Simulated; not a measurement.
Run report: Ga8Sb8H2CCl2, single-point calculation (part 1 of 2)

- system: Ga8Sb8H2CCl2 (slab, 21 atoms in the cell)
- method: DFT PBE+D3(BJ), scalar-relativistic, plane waves, PAW, no spin polarisation

The structure derives from an entry of the Crystallography Open Database. It belongs to a series of runs on one base structure; here: the whole at its places in the relaxed adsorbed structure. Figures and captions count atoms from 1; the log counts them from 0 in places.

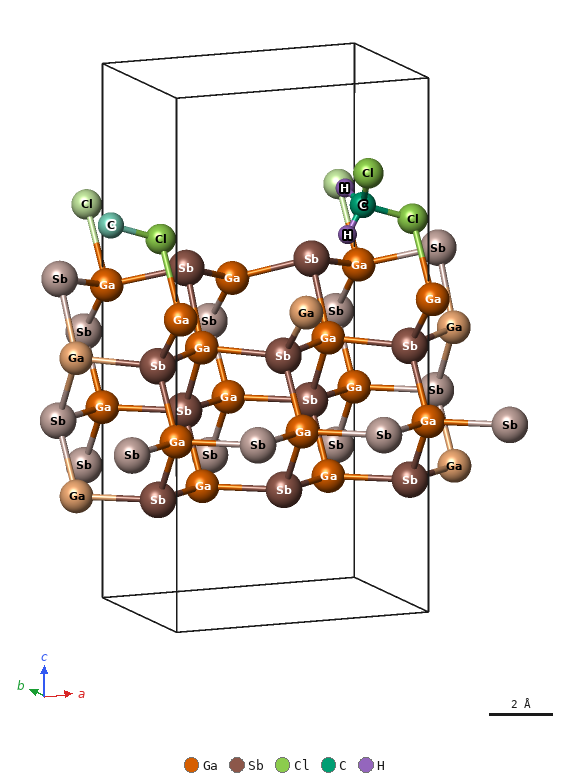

Figure 1. The input geometry (ball-and-stick view of the cell of the calculation, with the vacuum cut short, seen slightly off an axis; neighbours outside the cell are drawn fainter). An atom can appear more than once, as a periodic image.

## Summary

- outcome: converged
- electrons treated: 244
- free energy: −84585.3263 eV
- vacuum level above the Fermi level, top face: 4.12 eV
- vacuum level above the Fermi level, bottom face: 4.42 eV
- Fermi energy: 0.102 eV
- gap on the k-point mesh: 0.31 eV
- work function (upper face): 4.12 eV
- largest force (length of the vector): 1.168 eV/Å
- hardware: 4 threads of Intel Xeon (Granite Rapids), 32 GiB of memory available, shared host
- wall time: 13 s (CPU time 41 s)
- peak memory: 3.3 GiB

## Input file
```yaml
crystal:
  lattice:
    - [8.6680824697, 0.0, 0.0]
    - [0.0, 6.1292598942, 0.0]
    - [0.0, 0.0, 26.3126618523]
  atoms:
    - { symbol: Ga, position: [0.25, 0.5, 0.3040361346] }
    - { symbol: Ga, position: [0.75, 0.5, 0.3040361346] }
    - { symbol: Sb, position: [0.5, 0.25, 0.3040361346] }
    - { symbol: Sb, position: [0.0, 0.25, 0.3040361346] }
    - { symbol: Ga, position: [0.5, 0.0, 0.3863927061] }
    - { symbol: Ga, position: [0.0, 0.0, 0.3863927061] }
    - { symbol: Sb, position: [0.75, 0.75, 0.3863927061] }
    - { symbol: Sb, position: [0.25, 0.75, 0.3863927061] }
    - { symbol: Ga, position: [0.7513218816, 0.5076367054, 0.4738107852] }
    - { symbol: Ga, position: [0.2498576914, 0.5085270145, 0.474181212] }
    - { symbol: Sb, position: [0.00080594, 0.256181673, 0.4683179561] }
    - { symbol: Sb, position: [0.5002973106, 0.2590122952, 0.468516969] }
    - { symbol: Ga, position: [0.0019778451, -0.0499370399, 0.5387273415] }
    - { symbol: Ga, position: [0.4982580117, -0.0583501631, 0.5352973179] }
    - { symbol: Sb, position: [0.2511194813, 0.7216628385, 0.5631302103] }
    - { symbol: Sb, position: [0.7493087295, 0.726264738, 0.5619740921] }
    - { symbol: Cl, position: [0.7744477345, 1.0440489552, 0.6955849949] }
    - { symbol: C, position: [0.8096538801, 1.2387243709, 0.6472748569] }
    - { symbol: Cl, position: [1.006186405, 1.2359889947, 0.6256557556] }
    - { symbol: H, position: [0.7375183231, 1.2003849736, 0.6142895453] }
    - { symbol: H, position: [0.7872015099, 1.4024907365, 0.6618894066] }
basis:
  ecutwfc: 420
kpoints:
  mp_grid: { grid: [2, 3, 1] }
hamiltonian:
  xc: pbe
  dispersion: d3bj
scf:
  occupations: { method: gaussian, width: 0.1 }
output:
  forces: true
  eigenvalues: true
  write_density: true
  volumetric_format: npy
efield:
  axis: 3
  dipole_correction: true
  ramp_width: 0.04
```

Launch command:
```bash
dft run input.yaml --threads 4 --pin off --max-ram 10240MiB --backend cpu --events-out ev --progress --plain --runs-dir out
```

## Log
```
Engine: dft, x86_64-unknown-linux-gnu
Pseudopotentials: kind: paw
Pseudopotential: Ga, paw, valence charge 13, recommended cutoff 420 eV (normal), Ga.paw
Pseudopotential: Sb, paw, valence charge 15, recommended cutoff 420 eV (normal), Sb.paw
Pseudopotential: Cl, paw, valence charge 7, recommended cutoff 420 eV (normal), Cl.paw
Pseudopotential: C, paw, valence charge 4, recommended cutoff 420 eV (normal), C.paw
Pseudopotential: H, paw, valence charge 1, recommended cutoff 420 eV (normal), H.paw
Functional definition: PBE
  parameter kappa = 0.804
  parameter beta = 0.06672455060314922
  exchange = pbe_x(kappa = kappa, mu = beta*pi^2/3)
  correlation = pbe_c(beta = beta)
Crystal: 21 atoms, lattice volume = 1397.964 Å³
Basis set: ecut = 420 eV, 27355 PW (Γ), exchange–correlation on 120×90×360 points (8 copies of the dense FFT grid, shifted against one another)
Bands: 147, of which v1, the nominal top of the filled ones, is band 122 counted from 1 (121 counted from 0)
Symmetry: 1 space group operations
Space group: P1 (ITA 1), of the structure as read, at distance tolerance 1.1e-4 Å
k-points: 4 of 6 (time reversal used)
Non-local potential: Ga, projectors of the file, l = 0: 2, l = 1: 2, l = 2: 3, l = 3: 1
Non-local potential: Sb, projectors of the file, l = 0: 2, l = 1: 2, l = 2: 2, l = 3: 2
Non-local potential: Cl, projectors of the file, l = 0: 2, l = 1: 2, l = 2: 2
Non-local potential: C, projectors of the file, l = 0: 2, l = 1: 2, l = 2: 1
Non-local potential: H, projectors of the file, l = 0: 2, l = 1: 1
PAW form: soft (Blöchl's): semilocal exchange-correlation on the pseudo side does not see the compensation charge
PAW one-centre angular grid: Ga, 590 points (default); XC on 64 Gauss nodes
PAW one-centre angular grid: Sb, 590 points (default); XC on 64 Gauss nodes
PAW one-centre angular grid: Cl, 110 points (default); XC on 64 Gauss nodes
PAW one-centre angular grid: C, 110 points (default); XC on 64 Gauss nodes
PAW one-centre angular grid: H, 110 points (default); XC on 64 Gauss nodes
Initial density: superposition of atomic densities (neutral atoms: chi_scale 0, normalization atom), corrected by the library's trained network
Initial wavefunctions: pseudopotential atomic-orbital guess
Functional: x = pbe(κ = 0.804, μ = 0.2195149727645171), c = pbe(β = 0.06672455060314922)
SCF iter   1: F=—  HF=-84585.387330 eV  |F-HF|=—  |Δ(HF+E_count)|=         —  Δρ=2.04e-3  dr2=2.38e-1  ethr=1.77e-3  p=-0.038 e·Å  D=-4.96e-3 V/Å  ΔV_dip=0.13 eV  dr2_dipole=1.24e-4  V_vac-E_F(+/−)=4.63/4.50 eV  ⟨swp⟩=6.2  Hψ=2465  notcnv=0  defer=17
efield: sawtooth ramp at fractional position 0.9798 (placed from the atoms, in the widest stretch of the axis that holds none; the zero of the levels goes with the place), width 0.0400; the density the first Hamiltonian is built on has a dipole p = -0.038 e·Å; the dipole correction subtracts the counter field D = -4.96e-3 V/Å, which shifts the + side's vacuum level by +0.13 eV against the − side's; the planar-averaged density in the ramp window peaks in size at 5.5e-6 e/Å³
preconditioner: auto → Resta (q_TF=auto, 2.040 Å⁻¹)  ε∞=1.9  [insulator: Δε(μ)=0.394 eV  Ē_g=13.062 eV  σ=0.100 eV  W_gap=0.99  n_scr=190 (ndim 8)  ℏωp=12.7 eV  f_vac=0.578  D(μ)=0.14/eV (n_scr^D=0)  ε∞_Penn≈1.9  vacuum switching on, ρ_ref=1.2e-2 e/Å³]
SCF iter   2: F=—  HF=-84585.334360 eV  |F-HF|=—  |Δ(HF+E_count)|=   5.30e-2  Δρ=9.79e-4  dr2=9.37e-2  ethr=9.75e-5  p=0.000 e·Å  D=5.22e-5 V/Å  ΔV_dip=-0.00 eV  dr2_dipole=4.26e-2  V_vac-E_F(+/−)=4.40/4.40 eV  ⟨swp⟩=2.0  Hψ=826  notcnv=0  defer=56
preconditioner: auto → LDOS  [insulator: Δε(μ)=0.289 eV  Ē_g=13.061 eV  σ=0.100 eV  W_gap=0.95  n_scr=190 (ndim 8)  ℏωp=12.7 eV  f_vac=0.578  D(μ)=0.77/eV (n_scr^D=2)  ε∞_Penn≈1.9  β→1.0]
SCF iter   3: F=—  HF=-84585.329173 eV  |F-HF|=—  |Δ(HF+E_count)|=   5.19e-3  Δρ=5.45e-4  dr2=2.58e-2  ethr=3.84e-5  p=0.122 e·Å  D=1.58e-2 V/Å  ΔV_dip=-0.42 eV  dr2_dipole=1.04e-2  V_vac-E_F(+/−)=4.02/4.44 eV  ⟨swp⟩=2.0  Hψ=682  notcnv=0  defer=56
SCF iter   4: F=—  HF=-84585.327005 eV  |F-HF|=—  |Δ(HF+E_count)|=   2.17e-3  Δρ=2.67e-4  dr2=4.53e-3  ethr=1.06e-5  p=0.089 e·Å  D=1.15e-2 V/Å  ΔV_dip=-0.30 eV  dr2_dipole=3.01e-4  V_vac-E_F(+/−)=4.13/4.43 eV  ⟨swp⟩=2.0  Hψ=1046  notcnv=0  defer=58
SCF iter   5: F=—  HF=-84585.326485 eV  |F-HF|=—  |Δ(HF+E_count)|=   5.20e-4  Δρ=9.10e-5  dr2=5.45e-4  ethr=1.86e-6  p=0.091 e·Å  D=1.17e-2 V/Å  ΔV_dip=-0.31 eV  dr2_dipole=1.58e-4  V_vac-E_F(+/−)=4.12/4.42 eV  ⟨swp⟩=2.0  Hψ=663  notcnv=0  defer=58
SCF iter   6: F=—  HF=-84585.326493 eV  |F-HF|=—  |Δ(HF+E_count)|=   7.10e-6  Δρ=3.09e-5  dr2=4.39e-5  ethr=2.23e-7  p=0.088 e·Å  D=1.14e-2 V/Å  ΔV_dip=-0.30 eV  dr2_dipole=8.28e-6  V_vac-E_F(+/−)=4.12/4.42 eV  ⟨swp⟩=2.0  Hψ=620  notcnv=0  defer=58
SCF iter   7: F=—  HF=-84585.326304 eV  |F-HF|=—  |Δ(HF+E_count)|=   1.89e-4  Δρ=1.10e-5  dr2=2.71e-6  ethr=1.80e-8  p=0.087 e·Å  D=1.13e-2 V/Å  ΔV_dip=-0.30 eV  dr2_dipole=9.69e-8  V_vac-E_F(+/−)=4.12/4.42 eV  ⟨swp⟩=2.0  Hψ=843  notcnv=0  defer=58
SCF iter   8: F=—  HF=-84585.326306 eV  |F-HF|=—  |Δ(HF+E_count)|=   2.30e-6  Δρ=5.62e-6  dr2=6.84e-7  ethr=1.11e-9  p=0.087 e·Å  D=1.13e-2 V/Å  ΔV_dip=-0.30 eV  dr2_dipole=1.50e-8  V_vac-E_F(+/−)=4.12/4.42 eV  ⟨swp⟩=3.0  Hψ=858  notcnv=0  defer=58
SCF iter   9: F=-84585.326306 eV  HF=-84585.326306 eV  |F-HF|=8.55e-8  |Δ(HF+E_count)|=   5.59e-7  Δρ=1.88e-6  dr2=7.18e-8  ethr=4.10e-11  p=0.087 e·Å  D=1.13e-2 V/Å  ΔV_dip=-0.30 eV  dr2_dipole=7.57e-11  V_vac-E_F(+/−)=4.12/4.42 eV  ⟨swp⟩=12.8  Hψ=3463  notcnv=0
SCF 1 converged in 9 iterations: F = -84585.326306 eV  dr2 = 7.18e-8
  greatest PAW one-centre occupation: 0.995 electrons in one spin orbital (limit 2), on the Sb atom at site 14 (counted from 0), in its partial waves of l = 2
```

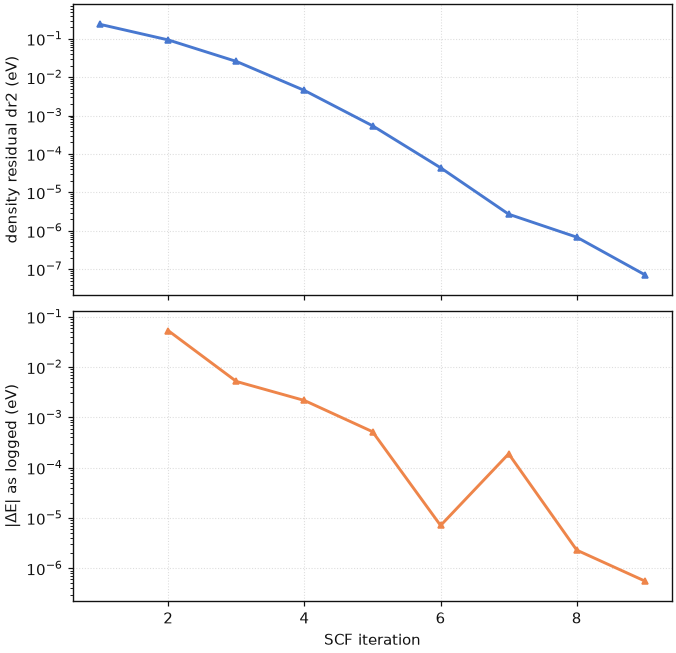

Figure 2. Convergence of the self-consistent field: density residual dr2 and size of the energy change against the SCF iteration. The residual falls at every step.

```
SCF converged after 9 iterations
Free energy (F): -84585.326306 eV
Harris-Foulkes:  -84585.326306 eV  (|F-HF|=8.55e-8)
Internal energy: -84585.323380 eV  (E = F + TS)
E sigma→0 (E₀):  -84585.324843 eV
Entropy (-TS):   -0.002927 eV (-0.139 meV/atom)
Fermi energy:    0.102190 eV
Dipole field:    D = 0.011282 V/Å  (p = 0.087161 e·Å, saw-weighted, corrected)
Work function:   Φ+ = 4.1236 eV   Φ− = 4.4205 eV
Levels:          The Fermi level and band energies are counted from a zero that moves with the ramp; work functions are not
--- Per-component energies (eV) ---
  E_band       = -3942.956778
  E_kinetic    = 3011.521853
  E_local      = -207455.903090  (includes V_loc(G=0)·N_el)
  E_nonlocal   = 6377.146241
  E_hartree    = 101453.617607
  E_xc         = -1932.423696
  E_vxc        = -1548.547382  (∫ρ·V_xc dr)
  E_paw        = -53926.271363  (= ΣΔE_a)
  E_vpaw       = -7238.214318  (= ΣTr[D̂ρ^β])
  E_aug_tail   = -0.003509  (compensation charges beyond the density's cutoff)
  E_efield     = 0.000492  (sawtooth field / dipole correction)
  E_vefield    = 3.848462  (∫n·V_field dr)
  E_ewald      = 67891.258634
  E_disp       = -4.266548  (pairwise vdW)
  E_smearing   = -0.002927  (= −TS)
  E_closure    = -0.000000  (closes the sum)
  Σ components = -84585.326306   (vs F -84585.326306, Δ=0.00e0)
--- Forces (eV/Å), atoms counted from 1 ---
  atom   1  Ga    -0.00931145    -0.64866937     0.96095769
  atom   2  Ga     0.01048674    -0.64684398     0.96066698
  atom   3  Sb     0.00045461     0.02586888    -1.14587842
  atom   4  Sb     0.00058021     0.02086371    -1.16738692
  atom   5  Ga     0.00036486     0.27821973     0.30039650
  atom   6  Ga     0.00083507     0.28059388     0.28049849
  atom   7  Sb     0.00831871     0.34656152    -0.10431457
  atom   8  Sb    -0.00492816     0.34477221    -0.08103209
  atom   9  Ga     0.00160925     0.00000941    -0.00068754
  atom  10  Ga    -0.00135804     0.00240627    -0.00073559
  atom  11  Sb    -0.00121603    -0.00274000    -0.00258146
  atom  12  Sb     0.00073890     0.00088716     0.00183211
  atom  13  Ga     0.00040018    -0.00082292    -0.00270992
  atom  14  Ga    -0.00157614    -0.00217258     0.00133438
  atom  15  Sb     0.00200652     0.00271773     0.00155738
  atom  16  Sb    -0.00201961    -0.00005986    -0.00318523
  atom  17  Cl     0.00055048    -0.00072478    -0.00178751
  atom  18  C     -0.01058412     0.00994708    -0.01348458
  atom  19  Cl    -0.00878988    -0.00109672     0.00475065
  atom  20  H      0.01077223     0.00238011     0.01643674
  atom  21  H      0.00272600    -0.01221923    -0.00457455
  max |Σ_I F_I| component: 1.22e-4 eV/Å
--- Band table (eV) ---
```
